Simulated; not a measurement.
**Run report: ZrO2, single-point calculation**

- system: ZrO2 (P4₂/nmc, 6 atoms in the cell)
- method: DFT PBEsol, scalar-relativistic, plane waves, PAW, no spin polarisation

The structure derives from a Materials Project entry.

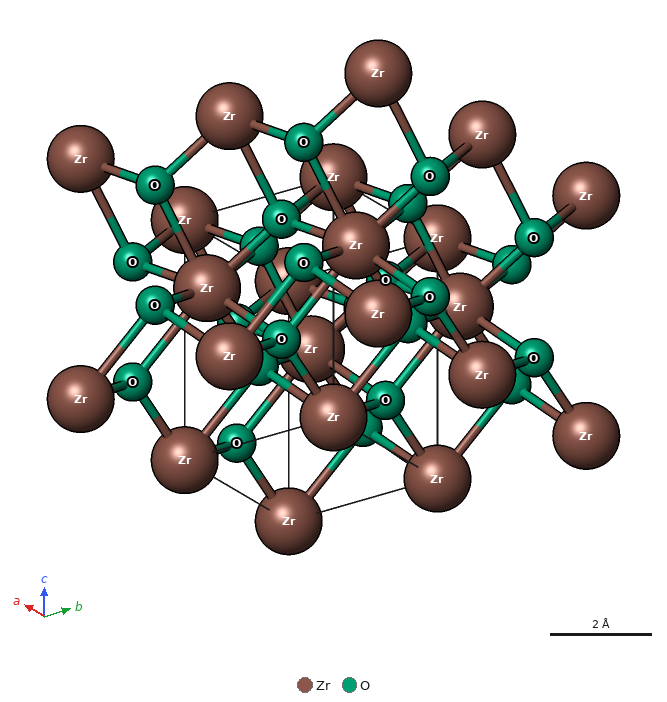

**Figure 1.** The input geometry (ball-and-stick view of the cell of the calculation, repeated 2 × 2 × 1, seen at an oblique angle).

### Input
```yaml
crystal:
  lattice:
    - [3.60016846, 0.0, 0.0]
    - [0.0, 3.60016846, 0.0]
    - [0.0, 0.0, 5.22515604]
  atoms:
    - { symbol: Zr, position: [0.0, 0.0, 0.0] }
    - { symbol: Zr, position: [0.5, 0.5, 0.5] }
    - { symbol: O, position: [0.0, 0.5, 0.30177491] }
    - { symbol: O, position: [0.0, 0.5, 0.80177491] }
    - { symbol: O, position: [0.5, 0.0, 0.69822509] }
    - { symbol: O, position: [0.5, 0.0, 0.19822509] }
basis:
  ecutwfc: 420
kpoints:
  mp_grid: { grid: [6, 6, 4] }
hamiltonian:
  xc: pbesol
scf:
  occupations: { method: gaussian, width: 0.1 }
output:
  forces: true
  stress: true
  eigenvalues: true
```

Run as:
```bash
dft run input.yaml --threads 1 --pin off --max-ram 2560MiB --backend cpu --events-out ev --progress --plain --runs-dir out
```

### What the program printed
```
Engine: dft, x86_64-unknown-linux-gnu
Pseudopotentials: kind: paw
Pseudopotential: Zr, paw, valence charge 12, recommended cutoff 420 eV (normal), Zr.paw
Pseudopotential: O, paw, valence charge 6, recommended cutoff 420 eV (normal), O.paw
Functional definition: PBEsol
  exchange = pbesol_x
  correlation = pbesol_c
Crystal: 6 atoms, lattice volume = 67.724 Å³
Basis set: ecut = 420 eV, 1297 PW (Γ), exchange–correlation on 50×50×72 points (8 copies of the dense FFT grid, shifted against one another)
Bands: 30, of which v1, the nominal top of the filled ones, is band 24 counted from 1 (23 counted from 0)
Symmetry: 16 space group operations
Space group: P42/nmc (ITA 137), of the structure as read, at distance tolerance 4.1e-5 Å
k-points: 30 of 144
Non-local potential: Zr, projectors of the file, l = 0: 3, l = 1: 2, l = 2: 2, l = 3: 2
Non-local potential: O, projectors of the file, l = 0: 2, l = 1: 2, l = 2: 1
PAW form: soft (Blöchl's): semilocal exchange-correlation on the pseudo side does not see the compensation charge
PAW frozen core: Zr, regenerated for the run's functional, and the local potential with it (the file was generated under x = pbe(κ = 0.804, μ = 0.2195149727645171), c = pbe(β = 0.06672455060314922))
PAW frozen core: O, regenerated for the run's functional, and the local potential with it (the file was generated under x = pbe(κ = 0.804, μ = 0.2195149727645171), c = pbe(β = 0.06672455060314922))
PAW one-centre angular grid: Zr, 590 points (default); XC on 64 Gauss nodes
PAW one-centre angular grid: O, 110 points (default); XC on 64 Gauss nodes
Initial density: superposition of atomic densities (neutral atoms: chi_scale 0, normalization atom), corrected by the library's trained network
Initial wavefunctions: pseudopotential atomic-orbital guess
Functional: x = pbesol(κ = 0.804, μ = 0.12345679012345678), c = pbesol(β = 0.046)
SCF iter   1: F=—  HF=-10511.415090 eV  |F-HF|=—  |Δ(HF+E_count)|=         —  Δρ=1.78e-2  dr2=1.74e-1  ethr=1.77e-3  ⟨swp⟩=4.7  Hψ=3700  notcnv=0
preconditioner: auto → Resta (q_TF=auto, 2.576 Å⁻¹)  ε∞=4.3  [insulator: Δε(μ)=3.790 eV  Ē_g=16.571 eV  σ=0.100 eV  W_gap=1.00  n_scr=20 (ndim 8)  ℏωp=29.9 eV  f_vac=0.019  D(μ)=0.00/eV (n_scr^D=0)  ε∞_Penn≈4.3]
SCF iter   2: F=—  HF=-10511.374331 eV  |F-HF|=—  |Δ(HF+E_count)|=   4.08e-2  Δρ=4.61e-3  dr2=9.08e-3  ethr=3.62e-4  ⟨swp⟩=2.0  Hψ=1589  notcnv=0  defer=58
SCF iter   3: F=—  HF=-10511.372565 eV  |F-HF|=—  |Δ(HF+E_count)|=   1.77e-3  Δρ=1.78e-3  dr2=1.31e-3  ethr=1.89e-5  ⟨swp⟩=2.0  Hψ=1203  notcnv=0
automatic band count: iteration 3 solves 28 bands in place of 30: the levels show a gap, and the empty bands left out lie too high to hold charge; the band table lists the bands solved (type scf.n_extra_bands for more)
SCF iter   4: F=—  HF=-10511.372492 eV  |F-HF|=—  |Δ(HF+E_count)|=   7.31e-5  Δρ=2.57e-4  dr2=5.30e-5  ethr=2.72e-6  ⟨swp⟩=2.7  Hψ=1650  notcnv=0
SCF iter   5: F=—  HF=-10511.372412 eV  |F-HF|=—  |Δ(HF+E_count)|=   7.92e-5  Δρ=6.40e-5  dr2=2.78e-6  ethr=1.10e-7  ⟨swp⟩=2.0  Hψ=1236  notcnv=0
SCF iter   6: F=-10511.372414 eV  HF=-10511.372414 eV  |F-HF|=9.90e-8  |Δ(HF+E_count)|=   1.07e-6  Δρ=1.15e-5  dr2=9.15e-8  ethr=2.08e-10  ⟨swp⟩=3.0  Hψ=3495  notcnv=0
SCF 1 converged in 6 iterations: F = -10511.372414 eV  dr2 = 9.15e-8
  greatest PAW one-centre occupation: 0.996 electrons in one spin orbital (limit 2), on the Zr atom at site 1 (counted from 0), in its partial waves of l = 0
```

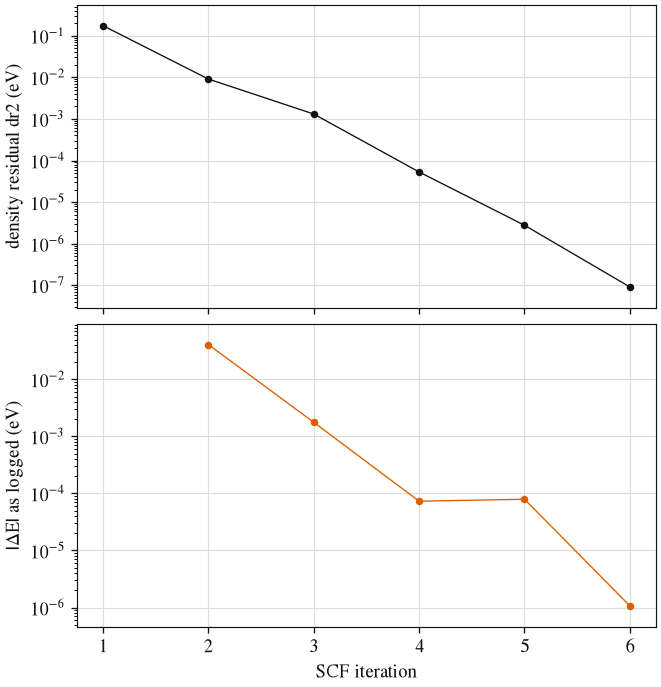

**Figure 2.** Convergence of the self-consistent field: density residual dr2 and size of the energy change against the SCF iteration. The residual falls at every step.

```
SCF converged after 6 iterations
Free energy (F): -10511.372414 eV
Harris-Foulkes:  -10511.372414 eV  (|F-HF|=9.90e-8)
Internal energy: -10511.372414 eV  (E = F + TS)
E sigma→0 (E₀):  -10511.372414 eV
Fermi energy:    12.949662 eV
--- Per-component energies (eV) ---
  E_band       = -150.521876
  E_kinetic    = 1370.958215
  E_local      = -2346.893136  (includes V_loc(G=0)·N_el)
  E_nonlocal   = 347.483193
  E_hartree    = 770.247380
  E_xc         = -616.613581
  E_vxc        = -760.291351  (∫ρ·V_xc dr)
  E_paw        = -6406.910365  (= ΣΔE_a)
  E_vpaw       = -302.284224  (= ΣTr[D̂ρ^β])
  E_aug_tail   = 0.010061  (compensation charges beyond the density's cutoff)
  E_ewald      = -3630.126773
  E_core_change = 0.472593  (= ΣΔE_core)
  E_smearing   = -0.000000  (= −TS)
  E_closure    = -0.000000  (closes the sum)
  Σ components = -10511.372414   (vs F -10511.372414, Δ=0.00e0)
--- Forces (eV/Å), atoms counted from 1 ---
  atom   1  Zr     0.00000000     0.00000000     0.00000000
  atom   2  Zr     0.00000000     0.00000000     0.00000000
  atom   3  O      0.00000000     0.00000000     0.02666940
  atom   4  O      0.00000000     0.00000000     0.02666940
  atom   5  O      0.00000000     0.00000000    -0.02666940
  atom   6  O      0.00000000     0.00000000    -0.02666940
  max |Σ_I F_I| component: 5.90e-17 eV/Å
--- Stress (GPa, compression-positive) ---
       -3.255024       0.000000       0.000000
        0.000000      -3.255024       0.000000
        0.000000       0.000000      -3.613269
  P = ⅓ Tr σ = -3.3744 GPa (-33.744 kbar)
--- Band table (eV; the first three rows and the last of 30) ---
  k-point 0: bands = ["-36.3220", "-36.2691", "-14.9191", "-14.3841", "-14.3841", "-14.2668", "-14.2347", "-14.2347", "-6.5000", "-5.2545", "-4.6218", "-4.3180", "6.0225", "6.3070", "6.4804", "6.4804", "8.5396", "8.5396", "9.6609", "9.6609", "10.2400", "10.8146", "10.8609", "10.8609", "14.9528", "15.4482", "16.1714", "16.2151"]
  k-point 1: bands = ["-36.3142", "-36.2768", "-14.8342", "-14.3747", "-14.3625", "-14.3625", "-14.2567", "-14.2567", "-6.2414", "-5.1298", "-4.9303", "-4.4618", "6.5056", "6.6552", "6.6552", "6.8638", "7.9597", "7.9597", "9.3945", "9.9509", "10.1192", "10.1192", "10.9022", "10.9022", "15.1060", "15.6875", "15.9617", "16.2317"]
  k-point 2: bands = ["-36.2956", "-36.2956", "-14.6158", "-14.6158", "-14.3142", "-14.3142", "-14.3056", "-14.3056", "-5.6061", "-5.6061", "-4.8091", "-4.8091", "7.0778", "7.0778", "7.2824", "7.2824", "7.7964", "7.7964", "8.2797", "8.2797", "10.4284", "10.4284", "10.9444", "10.9444", "15.5063", "15.5063", "16.1200", "16.1200"]
  k-point 29: bands = ["-36.2615", "-36.2615", "-14.7491", "-14.7491", "-14.7491", "-14.7491", "-14.4014", "-14.4014", "-4.7138", "-4.7138", "-4.7138", "-4.7138", "6.6933", "6.6933", "7.0477", "7.0477", "9.1494", "9.1494", "9.1494", "9.1494", "9.5218", "9.5218", "10.8990", "10.8990", "16.0969", "16.0969", "16.5721", "16.5721"]
```

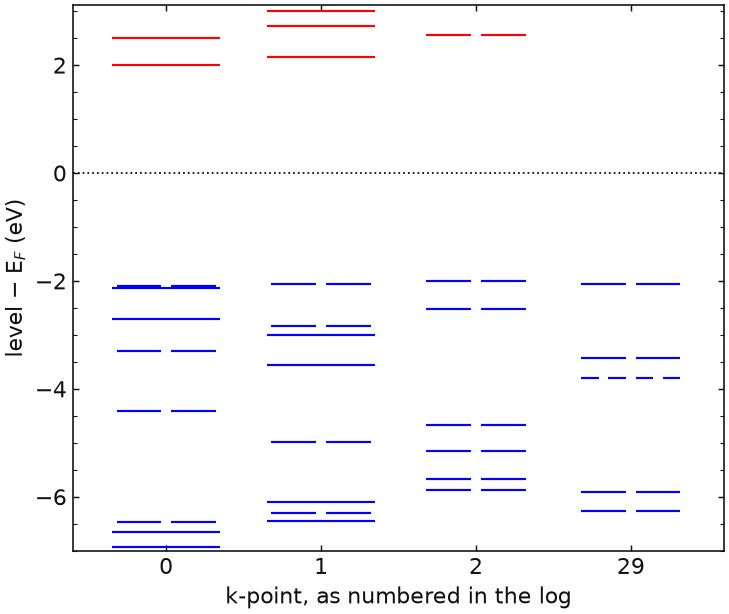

**Figure 3.** Kohn–Sham levels near the Fermi level (dotted) at the few k-points that the log prints; levels within 0.02 eV of each other stand side by side. Among these points the highest filled and lowest empty levels are 4.01 eV apart, which is the gap on the mesh.

### Key numbers

| quantity | value |
| --- | --- |
| outcome | converged |
| space group (tolerance 0.01 Å) | P4₂/nmc (137) |
| electrons treated | 48 |
| free energy | −10511.3724 eV |
| Fermi energy | 12.950 eV |
| gap on the k-point mesh | 4.01 eV |
| pressure | −3.37 GPa |
| largest force (length of the vector) | 0.027 eV/Å |
| hardware | 1 thread of AMD EPYC (Zen 3), 24 GiB of memory available, shared host |
| wall time | 2.3 s |
| peak memory | 0.4 GiB |
